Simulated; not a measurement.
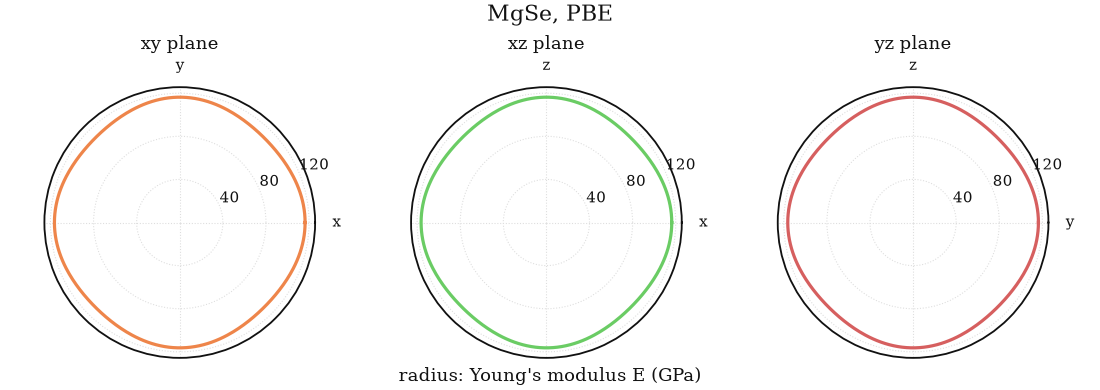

Plotted: Young's modulus as a function of direction in the xy, xz and yz planes for MgSe, space group Fm-3m (No. 225).

The given structure:
```
CELL_PARAMETERS angstrom
0.00000 2.72550 2.72550
2.72550 0.00000 2.72550
2.72550 2.72550 0.00000
ATOMIC_POSITIONS crystal
Se 0.50000 0.50000 0.50000
Mg 0.00000 0.00000 0.00000
```

Method: all-electron LAPW DFT, no spin polarisation; elastic constants in Voigt order on the axes of the given cell. Level: PBE.

- k mesh: 6×6×6
- occupations: Fermi–Dirac
- smearing width: 0.05 eV
- potentials: all electron LAPW, scalar relativistic
- wave cutoff: 189.5 eV
- density cutoff: 757.9 eV
- program settings: basis error eV/atom 0.002

### Between which limits does E lie over all directions?

Over all directions E runs from 109 to 116 GPa, a ratio of 1.06, so the solid is nearly isotropic.

### What is E along the Cartesian axes and along their diagonal?

E is 116 GPa along x, y and z alike, and 109 GPa along the body diagonal x + y + z.

The PBE elastic-constant run behind this (2 atoms in its input) took 23 s of wall time on one thread of Arm Neoverse V1, with a peak memory of 0.28 GiB. The command was `dft run input.yaml --threads 1 --pin off --max-ram 3072MiB --backend cpu --events-out ev --progress --plain --runs-dir out`. The host was shared, and the program was a development build.
